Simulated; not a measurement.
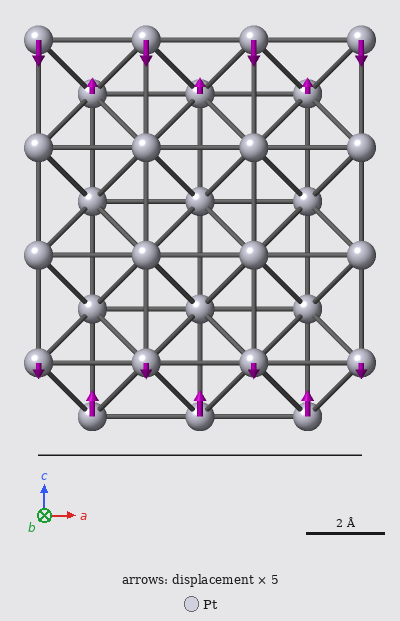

A relaxation of a slab of composition Pt (cut from the Fm-3m phase). The starting structure is drawn; purple arrows show the displacements, 5 times their true length.

The picture is a ball-and-stick view of the 3 × 2 repeat of the cell, outlined in the plane, without the vacuum, seen along the b axis.

Case: (1 1 0) slab, atoms relaxed. The slab is the (1 1 0) face of Pt.

The calculation used DFT r2SCAN, scalar-relativistic, plane waves, PAW. Set-up: plane-wave cutoff 500 eV; k-point mesh 12 × 9 × 1; occupations gaussian; smearing width 0.1 eV; no spin polarisation; dipole correction; atoms relaxed in a fixed cell; force threshold 0.02 eV/Å; at most 60 steps.

### What happened in the run?

The largest moves relative to the structure's centre, 0.14 Å, are those of Pt atoms. The cell doesn't change. Near-neighbour distances that change, for instance: Pt–Pt 2.786 → 2.670 Å, Pt–Pt 2.786 → 2.877 Å, Pt–Pt 2.786 → 2.843 Å, Pt–Pt 2.786 → 2.756 Å. After 3 accepted moves (4 points after the start) the energy has fallen by 0.221 eV per cell of the calculation. The largest force component goes from 0.97 to 0.0061 eV/Å. 1 step only repeated the SCF at the same geometry. Cost: 10 min on 2 threads of Arm Neoverse V1, with other jobs on the host, peak memory 1.8 GiB.
